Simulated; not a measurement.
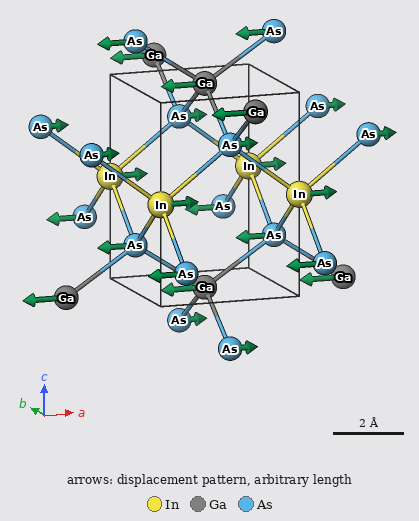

Lattice vibrations of crystalline InGaAs2, space group P-4m2 (No. 115), at the zone centre. The optical levels lie at 67 (×2), 186, 197, 210 (×2), 222 (×2), 230 cm⁻¹. One mode is drawn. The green arrows are the displacements of the atoms (eigenvector over the root of the mass), of arbitrary overall length and sign. A ball-and-stick model of the cell of the calculation, seen slightly off an axis.

Theory: DFT r2SCAN, scalar-relativistic, plane waves, PAW. Set-up: plane-wave cutoff 500 eV; k-point mesh 8 × 8 × 6; occupations gaussian; smearing width 0.03 eV; no spin polarisation.

Frequencies are those without the non-analytic (LO–TO) term.

### To which level does it belong?

The level at 67 cm⁻¹. This is the E mode (doubly degenerate; one member of the set is drawn), the lowest optical level, infrared- and Raman-active by symmetry. All motion is along a; it mainly bends the As–In, As–Ga bonds; the kinetic energy is shared as As 35 %, In 33 %, Ga 32 %.

Time and hardware: the r2SCAN phonon run behind this took 8.2 min (wall time) on 2 threads of Intel Xeon Platinum 8259CL (Skylake/Cascade Lake), with a peak memory of 1.3 GiB. The host was shared, so the time is rough. The program was a development build.
